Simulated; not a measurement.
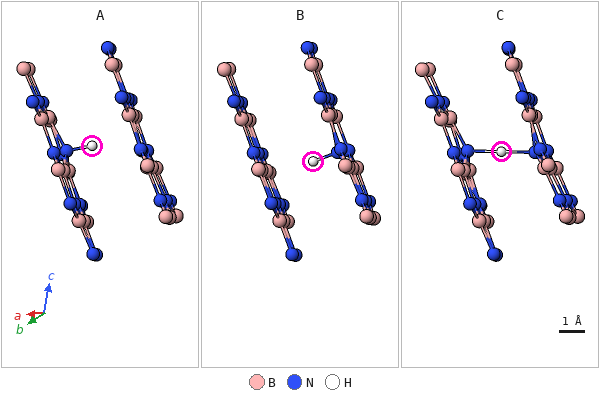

3 geometries from a converged minimum-energy path of a defect cell of composition B12HN12 (cell charge +1) (25 atoms in the cell), shuffled. A ball-and-stick model of the atoms within 4.9 Å of the middle of the path, seen from a free direction. The moving atom is ringed, with any periodic copies. Bonds to atoms that aren't drawn are left out.

Theory: DFT PBE+D3(BJ), scalar-relativistic, plane waves, PAW. Set-up: plane-wave cutoff 420 eV; k-point mesh 2 × 2 × 2; Gaussian smearing 0.02 eV; 5 movable images; climbing image.

### Which of them lies highest in energy?

C. In order along the path, whose images run from 0 to 6: A (image 1, +0.07 eV), C (image 3, +0.69 eV), B (image 6, 0.00 eV). The H atom travels furthest, 1.40 Å from end to end, along [−3 −1 −2], on a straight line. At the highest image its nearest neighbour (N) is 1.40 Å away, against 1.05 Å at the start, and the surrounding atoms stand up to 0.25 Å off the mean of their end positions. Breaking: H–N (1.05 → 2.35 Å). Forming: H–N (2.35 → 1.05 Å).

Limits of the set-up: the periodic images lie only 6.6 Å apart, so the values are limited by the cell's size; the cell is charged, on a uniform background, and energies carry no finite-size correction.

Timing: a run of the PBE+D3(BJ) path search behind this (25 atoms in its input) took 77 s of wall time on 4 threads of Arm Neoverse V2, with a peak memory of 1 GiB. Launch command: `dft run input.yaml --threads 4 --pin off --max-ram 8192MiB --backend cpu --events-out ev --progress --plain --runs-dir out`. The host was shared with other jobs. The program was a development build.
